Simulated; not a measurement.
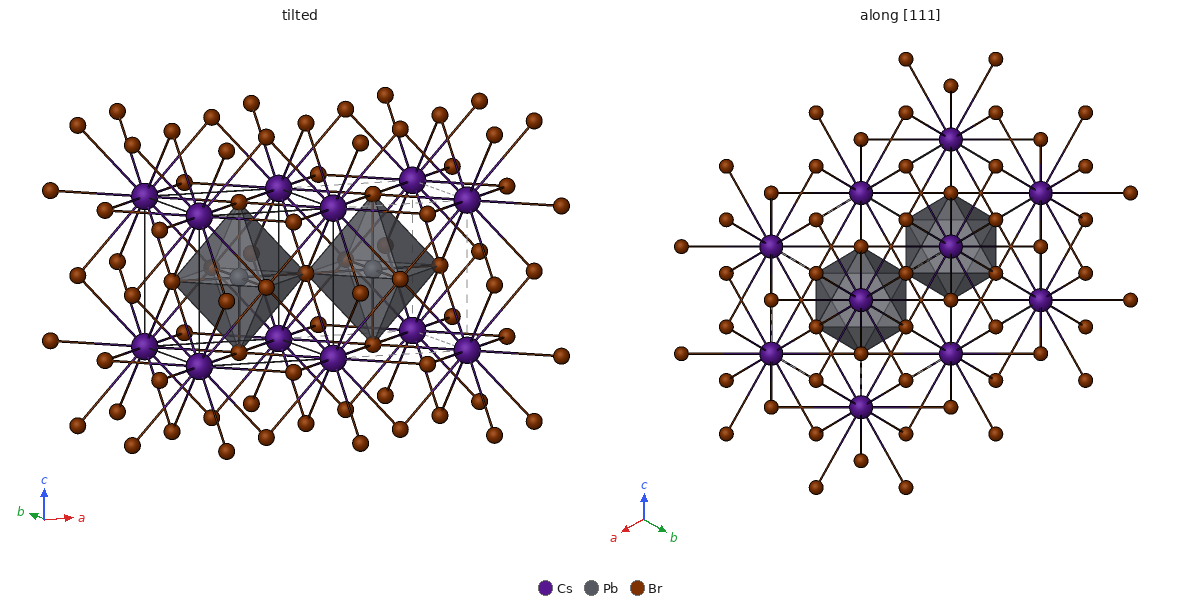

Shown here is a polyhedral view of the crystal, taken slightly off an axis and along [111]. The picture spans 2×1×1 cells, one conventional unit cell being drawn with solid lines. Some atoms of the next cells are drawn as well.

Notes on the structure:

- The stoichiometry is CsPbBr$_{3}$.
- Symmetry: P4/mmm (No. 123), primitive tetragonal lattice.
- The cell has 5 atoms, namely 1 Cs, 1 Pb, 3 Br.
- The polyhedra are PbBr6 octahedra; they share corners.
- Each Cs has twelve Br in a cuboctahedral arrangement. The coordination shell of Pb holds six Br in an octahedral arrangement. About every Br there are four Cs and two Pb in a distorted octahedral arrangement.
- The bonds build a three-dimensional framework.

The structure was taken from a structure as deposited in the Crystallography Open Database. The cell was then strained or its atoms displaced on purpose. A calculation with the program used it as input.

Cost: the PBEsol single point behind this (5 atoms in its input) took 7.7 s of wall time on one thread (processor not recorded). The program was a development build.
